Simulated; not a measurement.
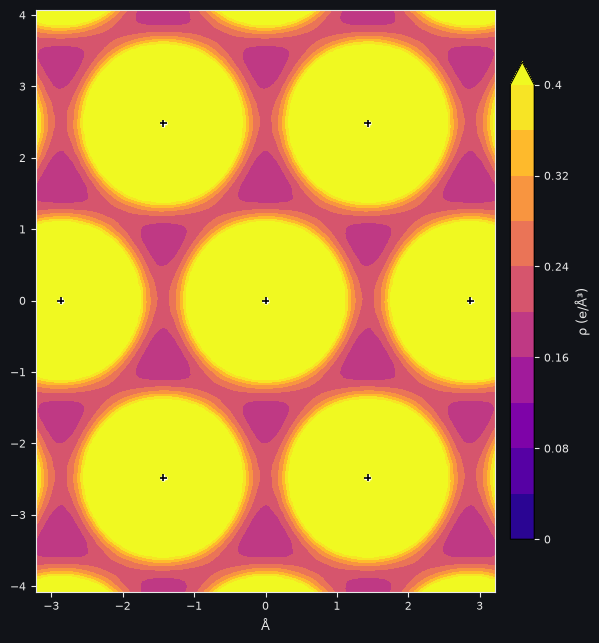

The valence charge density (pseudo) on a plane through atoms (crosses mark nuclei in the plane).

All numbers below come from DFT PBEsol, scalar-relativistic, plane waves, PAW.

Candidates:
A. Ag, a = 2.87 Å, b = 2.87 Å, c = 7.21 Å, α = 78.53°, β = 78.53°, γ = 60.00°. Space group P1; a structure from a database of computed crystals, not necessarily the ambient phase; changed on purpose from its base cell (all atoms moved at random, sigma 0.1 A a component); not relaxed (largest force 1.5 eV/Å); computed pressure about 2 GPa in this cell; computed without spin polarisation.
B. TaO$_{2}$, a = 4.95 Å, b = 4.95 Å, c = 2.85 Å, α = 90.00°, β = 90.00°, γ = 90.00°. Space group P4₂/mnm; a cell that goes back to a database of computed crystals (as listed there, or changed since), not necessarily the ambient phase.
C. ZnAu, a = 3.15 Å, b = 3.15 Å, c = 3.15 Å, α = 90.00°, β = 90.00°, γ = 90.00°. Space group Pm-3m; computed pressure about −2 GPa in this cell; computed without spin polarisation.

**Which system is this?**

Candidate A: Ag on the (001) plane of the conventional cell, which holds Ag. Ag–Ag (2.87 Å): ρ is about 0.23 e/Å³ halfway.

Wall time of the runs: PBEsol single point (2 runs, 2 to 3 atoms), 4.3 s to 2.2 min each; PBEsol cell relaxation (6 atoms), 92 s. They ran on one thread of Intel Xeon Platinum 8488C (Sapphire Rapids). This isn't a like-for-like benchmark. The hosts were shared, so the times are rough. The program was a development build.
